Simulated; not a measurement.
GaS (slab)

Input

```
crystal:
  lattice:
    - [3.5907323252, 0.0, 0.0]
    - [-1.7953661626, 3.1096654118, 0.0]
    - [0.0, 0.0, 35.2488498901]
  atoms:
    - { symbol: S, position: [0.3333333333, 0.6666666667, 0.4342414852] }
    - { symbol: Ga, position: [0.6666666667, 0.3333333333, 0.4652448196] }
    - { symbol: Ga, position: [0.6666666667, 0.3333333333, 0.5347551804] }
    - { symbol: S, position: [0.3333333333, 0.6666666667, 0.5657585148] }
  periodic: [true, true, false]
basis:
  ecutwfc: 420
kpoints:
  mp_grid: { grid: [6, 6, 1] }
  band_path:
    path:
      - [0.0, 0.0, 0.0]
      - [0.5, 0.0, 0.0]
      - [0.3333333333, 0.3333333333, 0.0]
      - [-0.098958, 0.192708, 0.0]
      - [0.0, 0.5, 0.0]
    npoints: 1
hamiltonian:
  xc: pbe0
scf:
  occupations: { method: fixed }
  n_extra_bands: 6
output:
  eigenvalues: true
  write_density: true
  write_potential: true
  elf: true
  volumetric_format: npy
```

Command:

```sh
dft run input.yaml --threads 2 --pin off --max-ram 5120MiB --backend cpu --events-out ev --progress --plain --runs-dir out
```

All numbers below come from DFT PBE0, scalar-relativistic, plane waves, PAW.

Core electrons are frozen (PAW), and the valence fields are smoothed inside the atomic spheres.

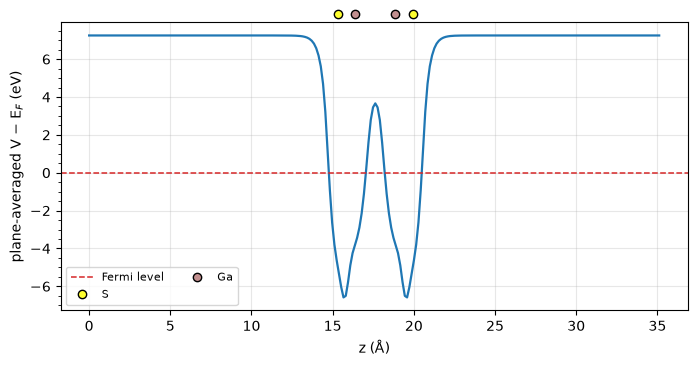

Figure 1. Plane average of the electrostatic potential energy of an electron across the slab. Circles mark the heights of the atoms.

How far above the Fermi level of the calculation is the vacuum level?

7.2 eV. The slab has a gap, so where the Fermi level lies in it, or at its edge, is a convention, and this isn't a work function in the metallic sense.

What are the slab's thickness and the vacuum gap?

The outermost nuclei are 4.6 Å apart, in 4 atomic planes; the rest of the cell's height, 30.6 Å, is vacuum.

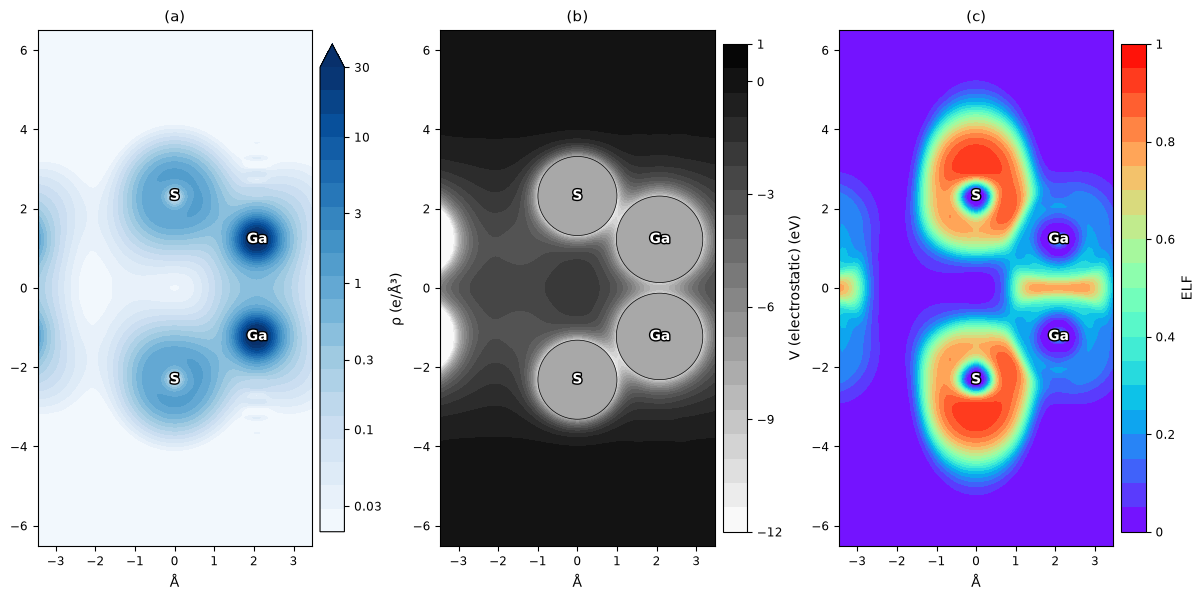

Figure 2. (a) valence charge density (pseudo); (b) electrostatic potential energy of an electron; (c) ELF on the (110) plane of the calculation cell, a cut from vacuum to vacuum. Grey discs cover the atomic cores in the potential map.

Interpret the plot.

The plane passes through S and Ga nuclei.
Ga–S (2.34 Å): ρ is about 0.56 e/Å³ halfway; the ELF peaks at about 0.90 in the valence shell of S, 0.8 Å from its nucleus, and is about 0.70 at the midpoint.
Ga–Ga (2.45 Å): the density is about 0.45 e/Å³ at the midpoint; the ELF peaks at about 0.75 between the atoms; a shared electron pair.
The density dies away to nearly zero in the vacuum.
The ELF also peaks beside S, away from the bonds: lone-pair regions.
Outside the cores the potential energy rises away from the atoms and is highest in the vacuum; its zero is arbitrary.

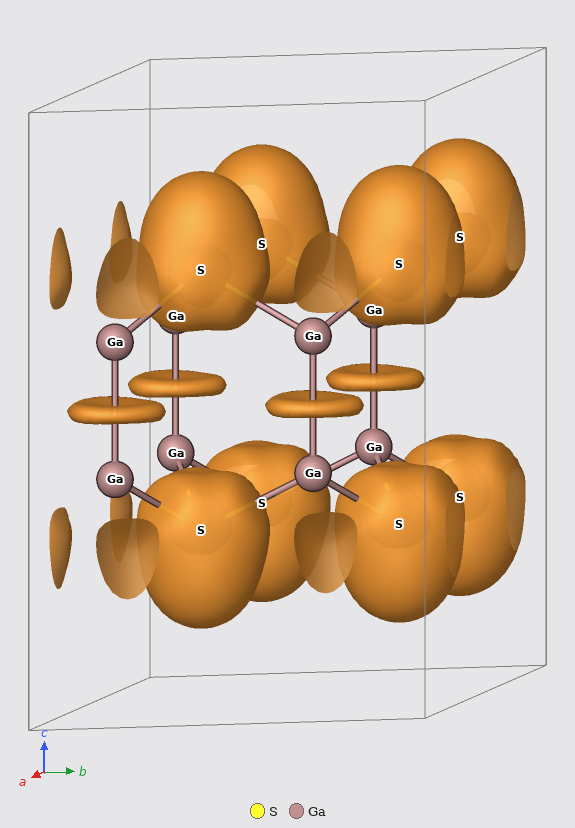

Figure 3. Isosurface of the ELF at 0.7 (orange), seen slightly off an axis. Only the valence region is drawn (cores and ρ < 0.01 e/Å³ removed). Sticks mark near contacts.

Identify the bonds, lone pairs and shells in this picture.

At this value the surface marks out one region between bonded Ga–Ga atoms (shared pairs) and two regions on S in which the atom's valence shell and bonds are merged, counted in one cell of 4 atoms. Counts are for one cell; the picture repeats the cell along the surface.

The run behind this (4 atoms in its input) took 6.6 min (wall time) on 2 threads of Intel Xeon at 2.7 GHz, with a peak memory of 4.7 GiB. The host was shared with other jobs. The program was a development build.
